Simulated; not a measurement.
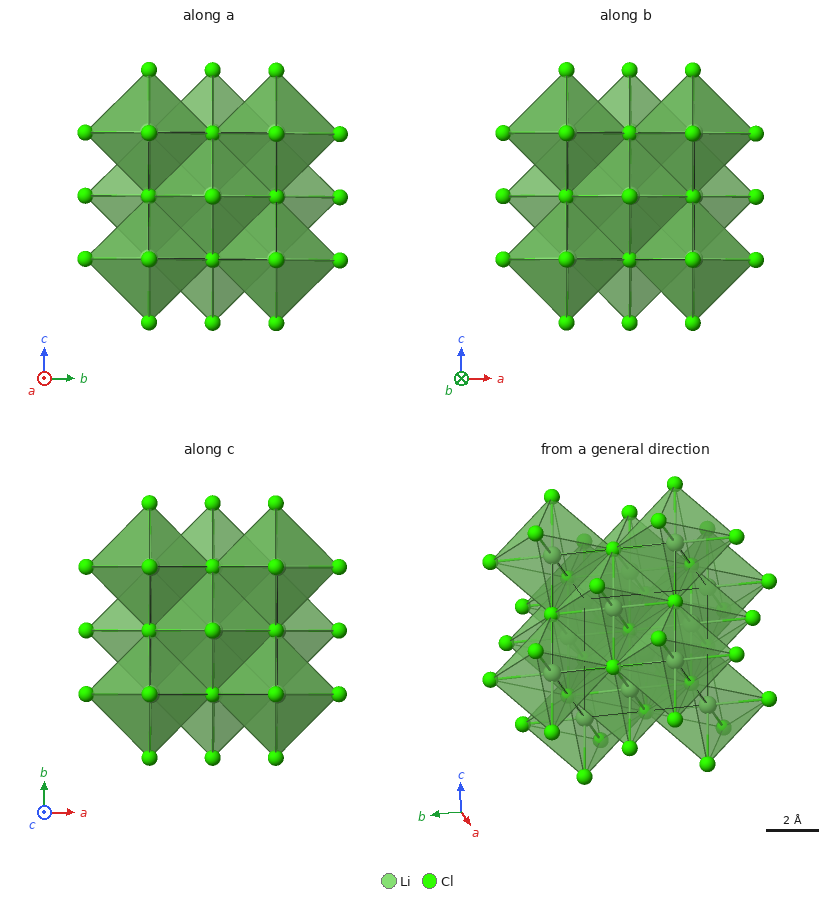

Polyhedral representation of a periodic structure, projected along the a axis, along the b axis, along the c axis and from a general direction. One drawn cell (a repeat of the simulation cell) is framed, with atoms on its boundary repeated. Some neighbours outside the box are added.

The box has a = 4.928 Å, b = 4.966 Å, c = 4.928 Å, α = 90.36°, β = 90.15°, γ = 90.04°.

Connected in the drawing: Cl–Li up to 2.99 Å (cut-off distances).

The composition is LiCl.

### What lies around Cl?

Six Li in an octahedral arrangement at about 2.4 to 2.5 Å.

### Does the bonding give isolated units, chains, sheets or a framework?

The bonds build a three-dimensional framework.

### Identify the parent structure behind the distortion.

It is a distorted form of a face-centred cubic structure, space group Fm-3m (No. 225) within 0.25 Å: rock salt (NaCl type).

### What polyhedra appear, and what do they share?

The polyhedra are LiCl6 octahedra; they share corners and edges.

The cell started as a structure as deposited in the Crystallography Open Database. The cell was then strained or its atoms displaced on purpose. It was run through an electronic-structure code as a DFT input.

Cost: the PBEsol single point behind this (2 atoms in its input) took 17 s of wall time on one thread (processor not recorded). Launch command: `dft run input.yaml --threads 1 --pin off --max-ram 1331MiB --backend cpu --events-out ev --progress --plain --runs-dir out`. The program was a development build.
